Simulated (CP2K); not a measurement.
## Energy of InP along an even scaling of the cell

System: InP (2 atoms in the cell).
Method: Kohn-Sham DFT of a periodic cell, PBE, GTH-PBE with UZH-TZVP basis, no spin polarisation (CP2K 2026.2).

The 6 runs differ only in the geometry, by an even scaling of the cell at fixed fractional positions. The structure derives from an entry of the Crystallography Open Database.

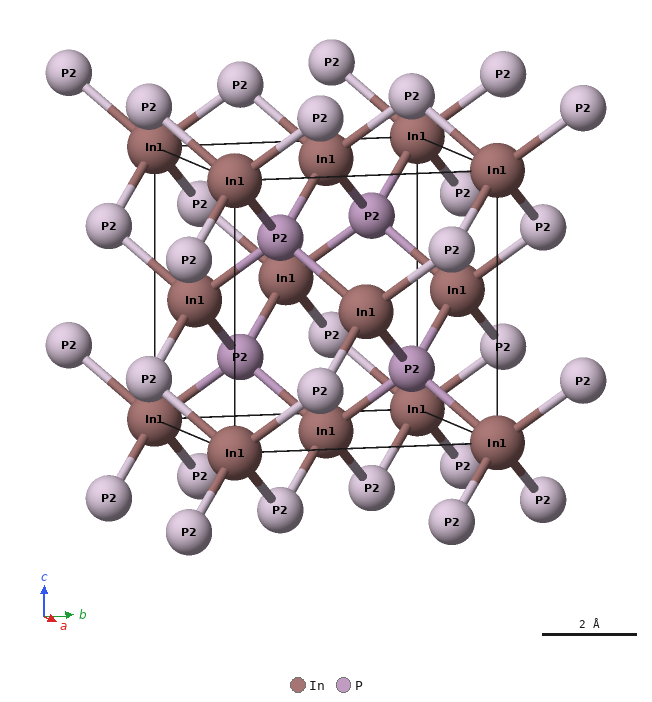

Figure 1. The structure of run 4 (ball-and-stick view of the cell 4 times as large as that of the calculation, set on its symmetry axes, seen slightly off an axis; neighbours outside the cell are drawn fainter; atoms are numbered from 1 in the order of the input).

### Input of run 4
```
&GLOBAL
  PROJECT inp_eos
  RUN_TYPE ENERGY_FORCE
  PRINT_LEVEL LOW
&END GLOBAL
&FORCE_EVAL
  METHOD QS
  STRESS_TENSOR ANALYTICAL
  &DFT
    BASIS_SET_FILE_NAME BASIS_MOLOPT_UZH
    POTENTIAL_FILE_NAME POTENTIAL_UZH
    WFN_RESTART_FILE_NAME previous-RESTART.kp
    &MGRID
      CUTOFF 450
      REL_CUTOFF 60
      NGRIDS 4
    &END MGRID
    &QS
      METHOD GPW
      EPS_DEFAULT 1.0E-10
    &END QS
    &KPOINTS
      SCHEME MONKHORST-PACK 8 8 8
      GAMMA_CENTERED T
      SYMMETRY T
      SYMMETRY_BACKEND SPGLIB
    &END KPOINTS
    &SCF
      SCF_GUESS RESTART
      EPS_SCF 1.0E-6
      MAX_SCF 100
      ADDED_MOS 10
      CHOLESKY OFF
      EPS_EIGVAL 1.0E-7
      &DIAGONALIZATION ON
        ALGORITHM STANDARD
      &END DIAGONALIZATION
      &MIXING ON
        METHOD BROYDEN_MIXING
        ALPHA 0.4
        BETA 1.5
        NBUFFER 8
      &END MIXING
      &SMEAR ON
        METHOD FERMI_DIRAC
        ELECTRONIC_TEMPERATURE 580.23
      &END SMEAR
    &END SCF
    &XC
      &XC_FUNCTIONAL
        &GGA_X_PBE
        &END GGA_X_PBE
        &GGA_C_PBE
        &END GGA_C_PBE
      &END XC_FUNCTIONAL
    &END XC
    &PRINT
      &KPOINTS ON
      &END KPOINTS
      &MULLIKEN ON
      &END MULLIKEN
      &MO ON
        ENERGIES T
        OCCUPATION_NUMBERS T
        &EACH
          QS_SCF 0
        &END EACH
        ADD_LAST NUMERIC
      &END MO
    &END PRINT
  &END DFT
  &SUBSYS
    &CELL
      ABC 4.1717996897 4.1717996897 4.1717996898
      ALPHA_BETA_GAMMA 60.0000000002 59.9999999996 59.9999999995
      PERIODIC XYZ
    &END CELL
    &COORD
      SCALED
      In  0.0000000000 0.0000000000 0.0000000000
      P   0.7500000000 0.7500000000 0.7500000000
    &END COORD
    &KIND In
      BASIS_SET TZVP-MOLOPT-PBE-GTH-q13
      POTENTIAL GTH-PBE-q13
    &END KIND
    &KIND P
      BASIS_SET TZVP-MOLOPT-PBE-GTH-q5
      POTENTIAL GTH-PBE-q5
    &END KIND
    &PRINT
      &ATOMIC_COORDINATES ON
      &END ATOMIC_COORDINATES
      &CELL ON
      &END CELL
    &END PRINT
  &END SUBSYS
  &PRINT
    &FORCES ON
    &END FORCES
    &STRESS_TENSOR ON
    &END STRESS_TENSOR
  &END PRINT
&END FORCE_EVAL
```

Command:
```bash
OMP_NUM_THREADS=1 cp2k.psmp -i inp_eos.inp -o inp_eos.out
```

Lattice vectors (Å) and fractional positions of run 4:
```
   4.171800    0.000000    0.000000
   2.085900    3.612885    0.000000
   2.085900    1.204295    3.406260
In  0.000000  0.000000  0.000000
P   0.750000  0.750000  0.750000
```

Run 2 has the same physical settings and fractional positions; its lattice vectors (Å) are:
```
   4.088341    0.000000    0.000000
   2.044171    3.540607    0.000000
   2.044171    1.180202    3.338117
```

### Results, with one run withheld

| run | volume per atom (Å³) | free energy per atom, from the lowest run given (meV) | pressure (GPa) | gap on the mesh (eV) |
| --- | --- | --- | --- | --- |
| 1 | 23.657 | 78.07 | 9.34 | 1.03 |
| 2 | 24.160 | ? | ? | ? |
| 3 | 24.663 | 31.83 | 5.52 | 0.80 |
| 4 | 25.670 | 7.19 | 2.43 | 0.58 |
| 5 | 26.173 | 1.64 | 1.12 | 0.48 |
| 6 | 26.677 | 0.00 | −0.05 | 0.37 |

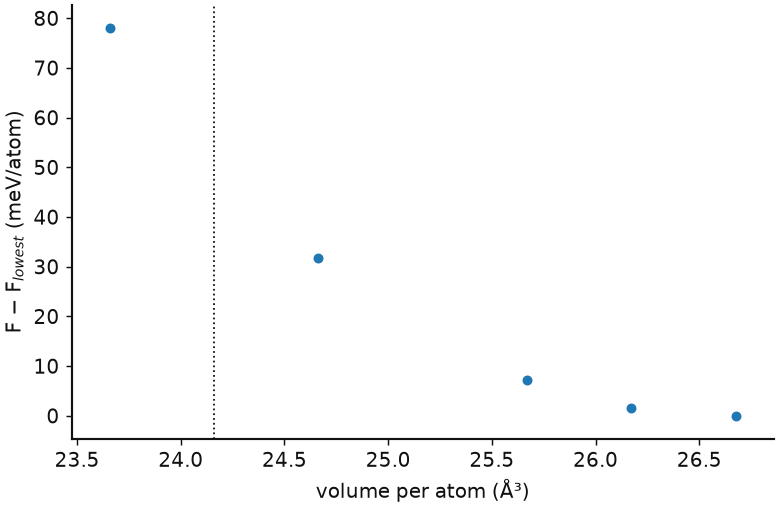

Figure 2. Free energy per atom of the runs given; the dotted line marks run 2.

What should run 2 give?

A cubic polynomial in V^(−2/3) (the Birch–Murnaghan form), fitted to the 5 runs given, misses them by under 0.01 meV per atom. With x = V^(−2/3) − 0.11595 Å⁻², it reads F = 13.418 + 6971.2 x + 9.1478e+05 x² + 2.5015e+06 x³ (meV per atom). At run 2 it gives 51.95 meV per atom, and the run itself gives 51.95. The slope of the fit gives a pressure −dF/dV of 7.33 GPa there, and the run prints 7.33 GPa. The fit has its minimum at 26.651 Å³ per atom, where V d²F/dV² gives 59.5 GPa: the bulk modulus at this level, since symmetry fixes the shape and the positions. The gap on the mesh goes, without turning, from 1.03 eV in run 1 to 0.37 eV in run 6; run 2 has 0.91 eV. These are gaps of this functional on this mesh, which can miss the band edges; they aren't the measured gap.

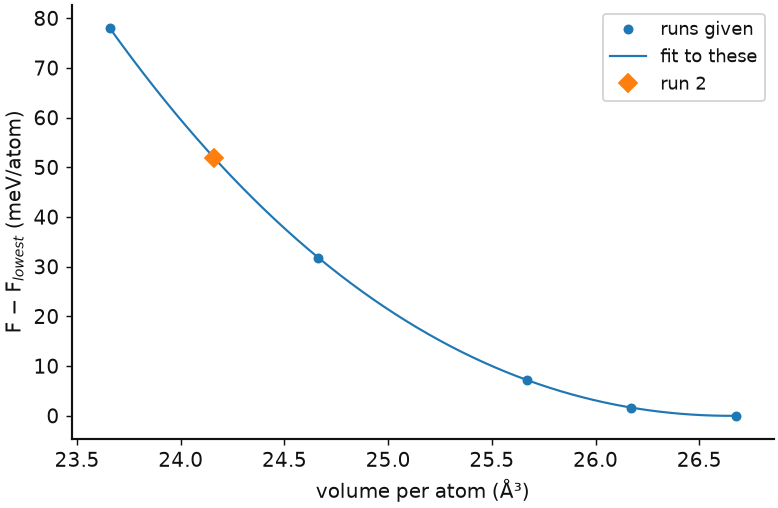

Figure 3. The fit and the withheld run.

### Some lines of the output (run 2)
```
[...]
  Step     Update method      Time    Convergence         Total energy    Change
  Fermi energy:                                                 0.21069265906032
  Total energy:                                               -62.92413534366764
  Total energy (extrapolated to T->0):                        -62.92413532870196
 MO| E(Fermi):            0.210693 a.u.          5.733239 eV
 MO| Band gap:            0.159659 a.u.          4.344537 eV
 MO| Band gap:            0.150720 a.u.          4.101301 eV
 MO| Band gap:            0.161268 a.u.          4.388314 eV
 MO| Band gap:            0.163348 a.u.          4.444923 eV
 MO| Band gap:            0.161755 a.u.          4.401589 eV
 MO| Band gap:            0.189294 a.u.          5.150947 eV
 MO| Band gap:            0.207798 a.u.          5.654465 eV
 MO| Band gap:            0.208178 a.u.          5.664820 eV
 MO| Band gap:            0.180071 a.u.          4.899985 eV
```

Run times: 6 timed runs behind this (PBE single point; inputs of 2 atoms) needed 48 to 57 s of wall time each (median 50 s), on one thread of Arm Neoverse V1. The hosts were shared with other jobs.
